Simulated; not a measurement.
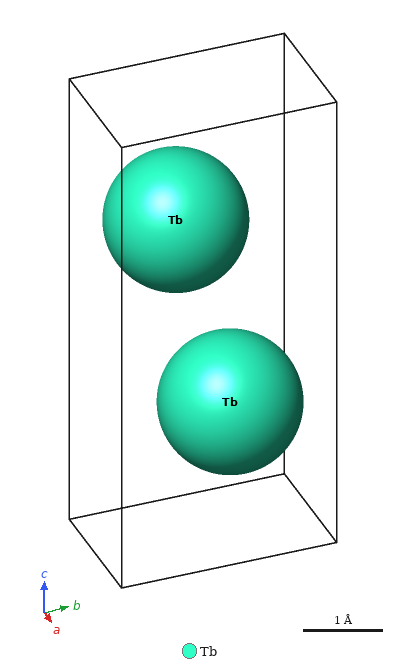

Spheres-only model, viewed slightly off an axis. The conventional unit cell is drawn as a box.

Cell dimensions are a = 3.60 Å, b = 3.60 Å, c = 5.77 Å, α = 90.00°, β = 90.00°, γ = 120.00°.

> How many atoms are there in one cell?

2 (terbium), counting shared atoms by their share.

> Identify the space group.

P6_3/mmc (No. 194), with Tb on 2c.

> Which known structure type is this?

Hexagonal close-packed (Mg type).

The structure comes from a structure as deposited in the Crystallography Open Database. A relaxation with DFT, PBE, PAW with the program's default frozen-core files, scalar-relativistic gave the geometry drawn.

Cost: the run behind this (2 atoms in its input) took 43 s of wall time on one thread (processor not recorded). The program was a development build.
